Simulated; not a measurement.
## Run report: AlN, single-point calculation (part 1 of 2)

AlN (slab, 48 atoms in the cell), computed with DFT PBE+D3(BJ), scalar-relativistic, plane waves, PAW, no spin polarisation.

The structure derives from an entry of the Crystallography Open Database. It belongs to a series of runs on one base structure; here: the slab at its places in the relaxed adsorbed structure.

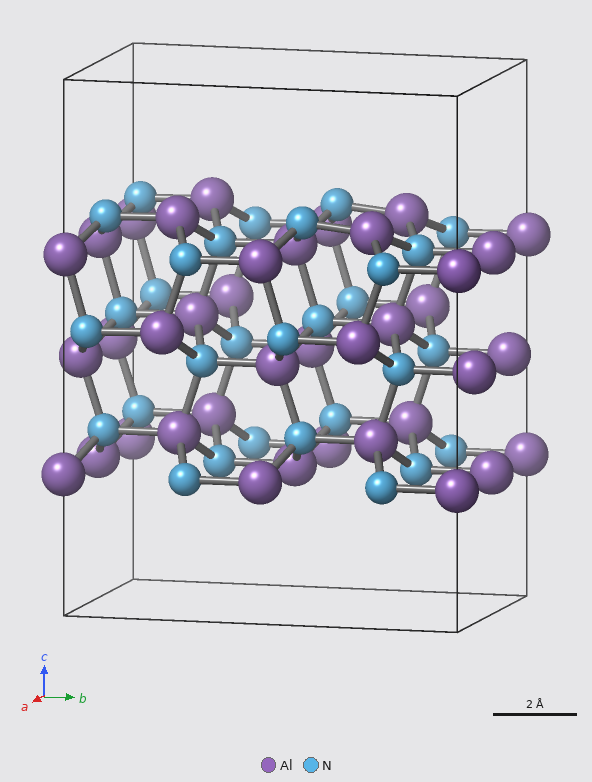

The structure as given in the input (ball-and-stick view of the cell of the calculation, with the vacuum cut short, seen slightly off an axis). An atom can appear more than once, as a periodic image. Near neighbours in the periodic cell (some may lie outside the picture): Al has 3 N at 1.77 to 1.90 Å; N has 3 Al at 1.77 to 1.90 Å; Al has 4 N at 1.82 to 1.98 Å; N has 4 Al at 1.83 to 1.98 Å.

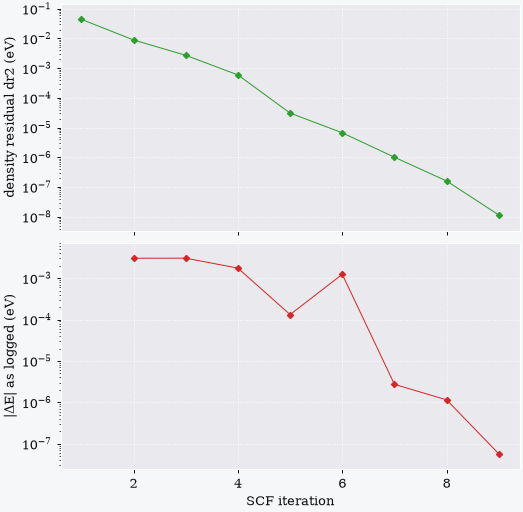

Convergence of the self-consistent field: density residual dr2 and size of the energy change against the SCF iteration. The residual falls at every step.

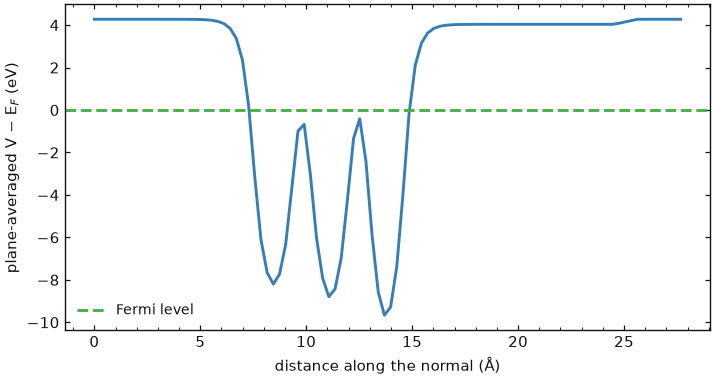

Plane average of the electrostatic potential energy of an electron across the cell, from the Fermi level. The vacuum level lies 4.04 eV above the Fermi level on the upper side and 4.27 eV on the lower.

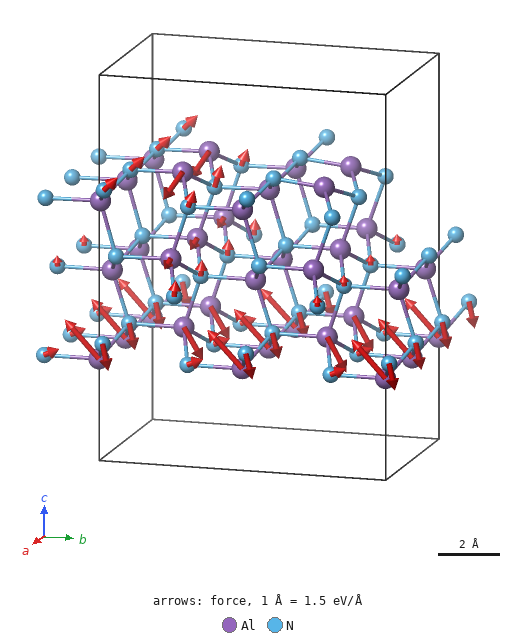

Forces on the atoms as red arrows (ball-and-stick view of the cell of the calculation, with the vacuum cut short, seen slightly off an axis; bonded neighbours outside the cell are drawn too); the smallest are left out. The largest act on Al2, Al4 (2.62 eV/Å); Al1, Al3 (2.61 eV/Å); Al10, Al12 (2.03 eV/Å); Al9, Al11 (1.90 eV/Å), among others. Atoms are counted from 1 in the order of the input and aren't labelled in the picture. The geometry is not a stationary point of this energy.

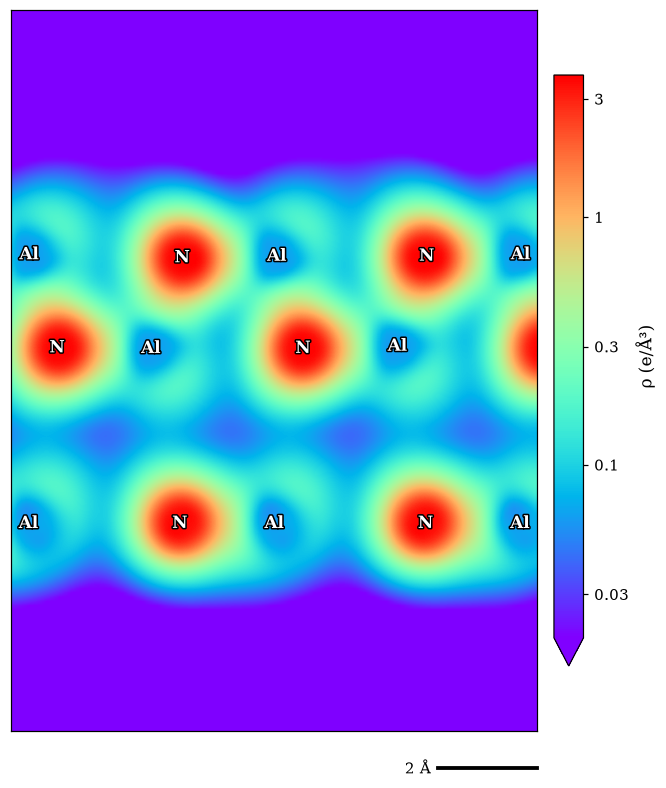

Valence electron density on the (100) plane of the calculation cell, a cut from vacuum to vacuum. Al–N (1.89 Å): ρ is about 0.69 e/Å³ halfway. Al–N (1.91 Å): ρ is about 0.66 e/Å³ halfway. Al–N (1.95 Å): ρ is about 0.61 e/Å³ halfway. The density dies away to nearly zero in the vacuum. The fields are those of the smooth PAW valence density.

These pictures come from the run below.

## The input
```yaml
crystal:
  lattice:
    - [6.2188310357, 0.0, 0.0]
    - [0.0, 9.957569126, 0.0]
    - [0.0, 0.0, 27.9632766019]
  atoms:
    - { symbol: Al, position: [0.5, 0.9992212451, 0.2860895064] }
    - { symbol: Al, position: [0.5, 0.4992212451, 0.2860895064] }
    - { symbol: Al, position: [0.0, 0.9992212451, 0.2860895064] }
    - { symbol: Al, position: [0.0, 0.4992212451, 0.2860895064] }
    - { symbol: "N", position: [0.5, 0.3082787549, 0.2860895064] }
    - { symbol: "N", position: [0.5, 0.8082787549, 0.2860895064] }
    - { symbol: "N", position: [0.0, 0.3082787549, 0.2860895064] }
    - { symbol: "N", position: [0.0, 0.8082787549, 0.2860895064] }
    - { symbol: Al, position: [0.75, 0.2492212451, 0.3181891403] }
    - { symbol: Al, position: [0.75, 0.7492212451, 0.3181891403] }
    - { symbol: Al, position: [0.25, 0.2492212451, 0.3181891403] }
    - { symbol: Al, position: [0.25, 0.7492212451, 0.3181891403] }
    - { symbol: "N", position: [0.75, 0.0582787549, 0.3181891403] }
    - { symbol: "N", position: [0.75, 0.5582787549, 0.3181891403] }
    - { symbol: "N", position: [0.25, 0.0582787549, 0.3181891403] }
    - { symbol: "N", position: [0.25, 0.5582787549, 0.3181891403] }
    - { symbol: Al, position: [0.75, 0.9992212451, 0.3823884083] }
    - { symbol: Al, position: [0.75, 0.4992212451, 0.3823884083] }
    - { symbol: Al, position: [0.25, 0.9992212451, 0.3823884083] }
    - { symbol: Al, position: [0.25, 0.4992212451, 0.3823884083] }
    - { symbol: "N", position: [0.75, 0.3082787549, 0.3823884083] }
    - { symbol: "N", position: [0.75, 0.8082787549, 0.3823884083] }
    - { symbol: "N", position: [0.25, 0.3082787549, 0.3823884083] }
    - { symbol: "N", position: [0.25, 0.8082787549, 0.3823884083] }
    - { symbol: Al, position: [-2.46258e-05, 0.2499689704, 0.414517488] }
    - { symbol: Al, position: [-3.9265e-06, 0.7482827144, 0.412922854] }
    - { symbol: Al, position: [0.5000027213, 0.2496615378, 0.4142366744] }
    - { symbol: Al, position: [0.5000005039, 0.7485279142, 0.4128770117] }
    - { symbol: "N", position: [-5.6749e-06, 0.0588488277, 0.4128830986] }
    - { symbol: "N", position: [-2.7189e-06, 0.5585103345, 0.4132908412] }
    - { symbol: "N", position: [0.5000055049, 0.0586162795, 0.4128310106] }
    - { symbol: "N", position: [0.5000027632, 0.5589057467, 0.4130971371] }
    - { symbol: Al, position: [-4.6047e-05, 1.0044090212, 0.479712695] }
    - { symbol: Al, position: [-4.22912e-05, 0.5004491583, 0.4808414336] }
    - { symbol: Al, position: [0.5000123504, 1.0043498696, 0.4797126357] }
    - { symbol: Al, position: [0.4999956021, 0.5005777404, 0.4803113348] }
    - { symbol: "N", position: [-0.0001119345, 0.3105345266, 0.4796986043] }
    - { symbol: "N", position: [-3.18465e-05, 0.8131068664, 0.4785592099] }
    - { symbol: "N", position: [0.4999591153, 0.3105604599, 0.4787735013] }
    - { symbol: "N", position: [0.4999969712, 0.8132190204, 0.4784937836] }
    - { symbol: Al, position: [0.2506839564, 0.2447781318, 0.5077923547] }
    - { symbol: Al, position: [0.2501622976, 0.7387429392, 0.5011602206] }
    - { symbol: Al, position: [0.7491595835, 0.2448020983, 0.5078439802] }
    - { symbol: Al, position: [0.7498009325, 0.7387108849, 0.5011658512] }
    - { symbol: "N", position: [0.2499930043, 0.062981419, 0.5064358298] }
    - { symbol: "N", position: [0.2503455708, 0.5623494366, 0.5076150338] }
    - { symbol: "N", position: [0.7499788481, 0.0629920412, 0.5064629483] }
    - { symbol: "N", position: [0.7496115057, 0.5623252672, 0.507638036] }
basis:
  ecutwfc: 420
kpoints:
  mp_grid: { grid: [3, 2, 1] }
hamiltonian:
  xc: pbe
  dispersion: d3bj
scf:
  occupations: { method: gaussian, width: 0.05 }
output:
  forces: true
  eigenvalues: true
  write_density: true
  volumetric_format: npy
efield:
  axis: 3
  dipole_correction: true
  ramp_width: 0.04
```

Launched with:
```bash
dft run input.yaml --threads 4 --pin off --max-ram 10240MiB --backend cpu --events-out ev --progress --plain --runs-dir out
```

## What the program printed
```
Engine: dft, aarch64-unknown-linux-gnu
Pseudopotentials: kind: paw
Pseudopotential: Al, paw, valence charge 3, recommended cutoff 420 eV (normal), Al.paw
Pseudopotential: N, paw, valence charge 5, recommended cutoff 420 eV (normal), N.paw
Functional definition: PBE
  parameter kappa = 0.804
  parameter beta = 0.06672455060314922
  exchange = pbe_x(kappa = kappa, mu = beta*pi^2/3)
  correlation = pbe_c(beta = beta)
Crystal: 48 atoms, lattice volume = 1731.610 Å³
Basis set: ecut = 420 eV, 33925 PW (Γ), exchange–correlation on 90×144×384 points (8 copies of the dense FFT grid, shifted against one another)
Bands: 144, of which v1, the nominal top of the filled ones, is band 96 counted from 1 (95 counted from 0)
Symmetry: 1 space group operations
Space group: P1 (ITA 1), of the structure as read, at distance tolerance 1.2e-4 Å
k-points: 4 of 6 (time reversal used)
Non-local potential: Al, projectors of the file, l = 0: 2, l = 1: 2, l = 2: 1
Non-local potential: N, projectors of the file, l = 0: 2, l = 1: 2, l = 2: 1
PAW form: soft (Blöchl's): semilocal exchange-correlation on the pseudo side does not see the compensation charge
PAW one-centre angular grid: Al, 110 points (default); XC on 64 Gauss nodes
PAW one-centre angular grid: N, 110 points (default); XC on 64 Gauss nodes
Initial density: superposition of atomic densities (neutral atoms: chi_scale 0, normalization atom), corrected by the library's trained network
Initial wavefunctions: pseudopotential atomic-orbital guess
Functional: x = pbe(κ = 0.804, μ = 0.2195149727645171), c = pbe(β = 0.06672455060314922)
SCF iter   1: F=—  HF=-22172.581368 eV  |F-HF|=—  |Δ(HF+E_count)|=         —  Δρ=1.41e-3  dr2=4.42e-2  ethr=1.77e-3  p=0.094 e·Å  D=9.84e-3 V/Å  ΔV_dip=-0.28 eV  dr2_dipole=5.78e-4  V_vac-E_F(+/−)=3.91/4.19 eV  ⟨swp⟩=14.5  Hψ=4584  notcnv=0  defer=69
efield: sawtooth ramp at fractional position 0.8770 (placed from the atoms, in the widest stretch of the axis that holds none; the zero of the levels goes with the place), width 0.0400; the density the first Hamiltonian is built on has a dipole p = 0.094 e·Å; the dipole correction subtracts the counter field D = 9.84e-3 V/Å, which shifts the + side's vacuum level by -0.28 eV against the − side's; the planar-averaged density in the ramp window peaks in size at 7.3e-7 e/Å³
preconditioner: auto → Resta (q_TF=auto, 1.891 Å⁻¹)  ε∞=2.2  [insulator: Δε(μ)=1.334 eV  Ē_g=11.169 eV  σ=0.050 eV  W_gap=1.00  n_scr=190 (ndim 8)  ℏωp=12.4 eV  f_vac=0.641  D(μ)=0.00/eV (n_scr^D=0)  ε∞_Penn≈2.2  vacuum switching on, ρ_ref=9.0e-3 e/Å³]
SCF iter   2: F=—  HF=-22172.584399 eV  |F-HF|=—  |Δ(HF+E_count)|=   3.03e-3  Δρ=7.52e-4  dr2=8.93e-3  ethr=2.30e-5  p=0.106 e·Å  D=1.10e-2 V/Å  ΔV_dip=-0.31 eV  dr2_dipole=8.84e-5  V_vac-E_F(+/−)=3.97/4.27 eV  ⟨swp⟩=2.2  Hψ=1146  notcnv=0  defer=149
SCF iter   3: F=—  HF=-22172.587442 eV  |F-HF|=—  |Δ(HF+E_count)|=   3.04e-3  Δρ=4.14e-4  dr2=2.72e-3  ethr=4.65e-6  p=0.091 e·Å  D=9.46e-3 V/Å  ΔV_dip=-0.26 eV  dr2_dipole=3.71e-7  V_vac-E_F(+/−)=3.99/4.26 eV  ⟨swp⟩=2.0  Hψ=725  notcnv=0  defer=149
SCF iter   4: F=—  HF=-22172.589195 eV  |F-HF|=—  |Δ(HF+E_count)|=   1.75e-3  Δρ=1.58e-4  dr2=5.95e-4  ethr=1.42e-6  p=0.082 e·Å  D=8.57e-3 V/Å  ΔV_dip=-0.24 eV  dr2_dipole=5.63e-6  V_vac-E_F(+/−)=4.03/4.27 eV  ⟨swp⟩=2.0  Hψ=721  notcnv=0  defer=149
SCF iter   5: F=—  HF=-22172.589327 eV  |F-HF|=—  |Δ(HF+E_count)|=   1.32e-4  Δρ=4.20e-5  dr2=3.09e-5  ethr=3.10e-7  p=0.082 e·Å  D=8.57e-3 V/Å  ΔV_dip=-0.24 eV  dr2_dipole=5.07e-7  V_vac-E_F(+/−)=4.03/4.27 eV  ⟨swp⟩=2.0  Hψ=721  notcnv=0  defer=149
SCF iter   6: F=—  HF=-22172.588086 eV  |F-HF|=—  |Δ(HF+E_count)|=   1.24e-3  Δρ=1.94e-5  dr2=6.71e-6  ethr=1.61e-8  p=0.081 e·Å  D=8.47e-3 V/Å  ΔV_dip=-0.24 eV  dr2_dipole=7.43e-8  V_vac-E_F(+/−)=4.04/4.27 eV  ⟨swp⟩=3.0  Hψ=870  notcnv=0  defer=149
SCF iter   7: F=—  HF=-22172.588089 eV  |F-HF|=—  |Δ(HF+E_count)|=   2.73e-6  Δρ=7.74e-6  dr2=1.01e-6  ethr=3.49e-9  p=0.081 e·Å  D=8.49e-3 V/Å  ΔV_dip=-0.24 eV  dr2_dipole=8.69e-10  V_vac-E_F(+/−)=4.04/4.27 eV  ⟨swp⟩=2.0  Hψ=734  notcnv=0  defer=149
SCF iter   8: F=—  HF=-22172.588090 eV  |F-HF|=—  |Δ(HF+E_count)|=   1.15e-6  Δρ=2.86e-6  dr2=1.60e-7  ethr=5.25e-10  p=0.081 e·Å  D=8.49e-3 V/Å  ΔV_dip=-0.24 eV  dr2_dipole=2.46e-10  V_vac-E_F(+/−)=4.04/4.27 eV  ⟨swp⟩=2.5  Hψ=795  notcnv=0  defer=149
SCF iter   9: F=-22172.588090 eV  HF=-22172.588090 eV  |F-HF|=9.51e-9  |Δ(HF+E_count)|=   5.72e-8  Δρ=8.90e-7  dr2=1.15e-8  ethr=5.21e-11  p=0.081 e·Å  D=8.49e-3 V/Å  ΔV_dip=-0.24 eV  dr2_dipole=8.64e-13  V_vac-E_F(+/−)=4.04/4.27 eV  ⟨swp⟩=26.5  Hψ=4380  notcnv=0
SCF 1 converged in 9 iterations: F = -22172.588090 eV  dr2 = 1.15e-8
  greatest PAW one-centre occupation: 0.793 electrons in one spin orbital (limit 2), on the N atom at site 47 (counted from 0), in its partial waves of l = 0
SCF converged after 9 iterations
Free energy (F): -22172.588090 eV
Harris-Foulkes:  -22172.588090 eV  (|F-HF|=9.51e-9)
Internal energy: -22172.588090 eV  (E = F + TS)
E sigma→0 (E₀):  -22172.588090 eV
Fermi energy:    -0.490240 eV
Dipole field:    D = 0.008493 V/Å  (p = 0.081270 e·Å, saw-weighted, corrected)
Work function:   Φ+ = 4.0353 eV   Φ− = 4.2728 eV
Levels:          The Fermi level and band energies are counted from a zero that moves with the ramp; work functions are not
```

Timing: the PBE+D3(BJ) single point behind this (48 atoms in its input) took 69 s (wall time) on 4 threads of Arm Neoverse V1, with a peak memory of 3.7 GiB. The host was shared, so the time is rough. The program was a development build.
